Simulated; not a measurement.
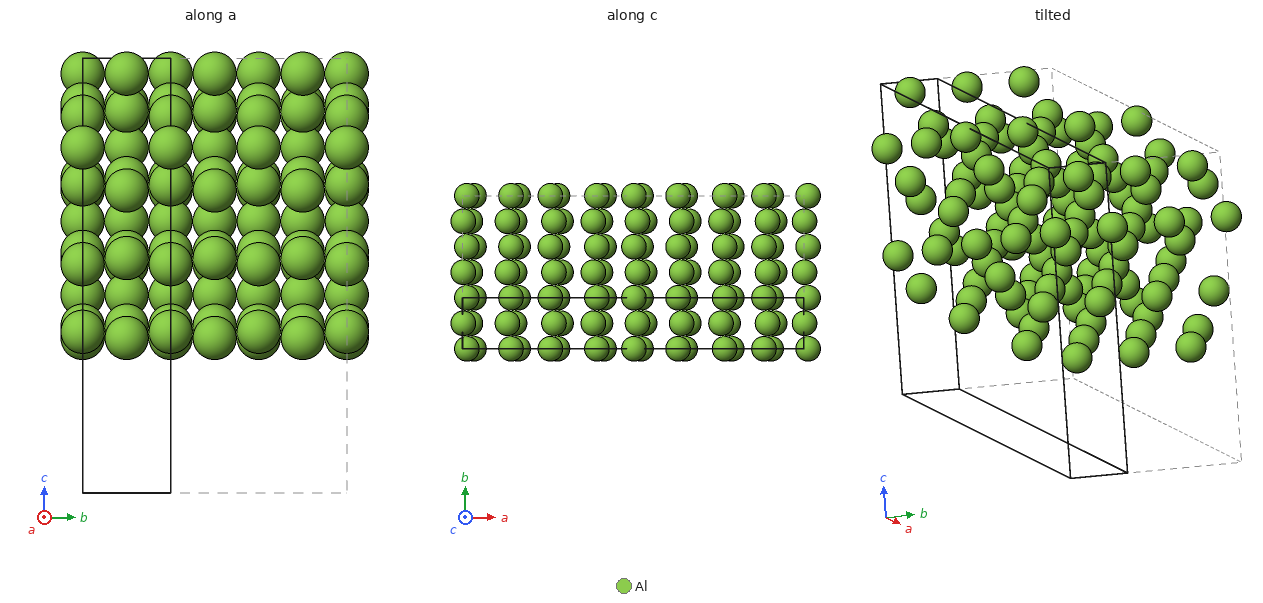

Drawn in the spheres-only manner and seen along the a axis, along the c axis and slightly off an axis. The picture spans 1×3×1 cells, one conventional unit cell being drawn with solid lines.

What can be read from this drawing?

The element is aluminium. The space group is Cm (No. 8); the lattice is base-centred monoclinic. The cell holds 32 atoms.

The structure was taken from a structure listed in the Materials Project. The crystal was then opened or pressed together across a cut. The program was used for an electronic-structure calculation on it.

Time and hardware: the PBEsol single point behind this (16 atoms in its input) took 58 s on 2 threads of AMD EPYC 9R45 (Zen 5), with a peak memory of 2.4 GiB. The host was shared, so the time is rough. The program was a development build.
